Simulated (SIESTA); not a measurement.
System: Te₂W, space group P6_3/mmc (No. 194).

Starting cell:
```
W Te
1.0
     3.56155    0.00000    0.00000
    -1.78077    3.08439    0.00000
     0.00000    0.00000   14.84723
W Te
2 4
Direct
  0.66667 0.33333 0.75000
  0.33333 0.66667 0.25000
  0.33333 0.66667 0.62918
  0.66667 0.33333 0.37082
  0.66667 0.33333 0.12918
  0.33333 0.66667 0.87082
```

Method: DFT in numerical atomic orbitals with pseudopotentials, no spin polarisation; energies at scaled volumes of the given cell, shape and fractions fixed, counted from the fit's minimum, third-order Birch-Murnaghan fit (SIESTA 5.4.2). Level: PBEsol.

- k mesh: 7×7×2
- occupations: Fermi–Dirac
- smearing width: 0.05 eV
- potentials: PseudoDojo 0.4 standard, converted to PSML, two zetas on semicore shells
- program settings: basis DZP, mesh cutoff 800 Ry

Predict the energy and pressure against volume. The volume takes the values 25.55, 26.10, 26.64, 27.18, 27.73, 28.27, 28.81 Å³/atom.

A third-order Birch–Murnaghan fit gives V0 = 27.21 Å³/atom, B0 = 105 GPa and B′ = 4.0. The energy is 36.99 meV/atom at volume 25.55 Å³/atom and 28.19 meV/atom at 28.81 Å³/atom; the lowest computed point is at volume 27.18 Å³/atom (0.02 meV/atom). The pressure falls from 7.57 GPa at volume 25.55 Å³/atom to −5.31 GPa at 28.81 Å³/atom, and changes sign near 27.22 Å³/atom.

```json
{"volume (Å³/atom)": "25.55", "energy (meV/atom)": "36.99", "pressure (GPa)": "7.57"}
{"volume (Å³/atom)": "26.10", "energy (meV/atom)": "16.14", "pressure (GPa)": "4.78"}
{"volume (Å³/atom)": "26.64", "energy (meV/atom)": "4.09", "pressure (GPa)": "2.35"}
{"volume (Å³/atom)": "27.18", "energy (meV/atom)": "0.02", "pressure (GPa)": "0.12"}
{"volume (Å³/atom)": "27.73", "energy (meV/atom)": "3.10", "pressure (GPa)": "-1.88"}
{"volume (Å³/atom)": "28.27", "energy (meV/atom)": "12.72", "pressure (GPa)": "-3.74"}
{"volume (Å³/atom)": "28.81", "energy (meV/atom)": "28.19", "pressure (GPa)": "-5.31"}
```

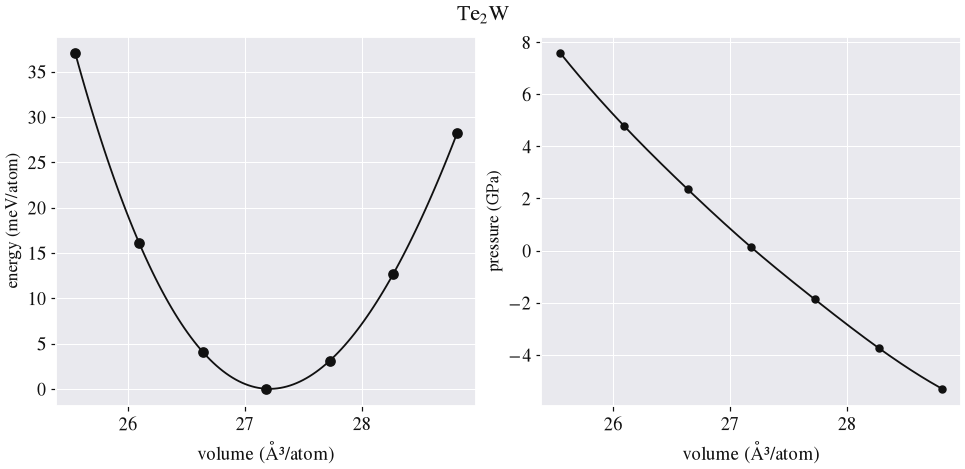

Limits of the calculation: mulliken charges of long orbitals; short basis over semicore shells; the atomic fractions, and in a volume scan the shape, are frozen while scaling, which makes layered, chain and framework solids too stiff.

Timing: the PBEsol equation of state behind this (6 atoms in its input) took 9.7 min of wall time on one thread of Intel Xeon 6975P-C (Granite Rapids). The host was shared with other jobs, which can slow a run.
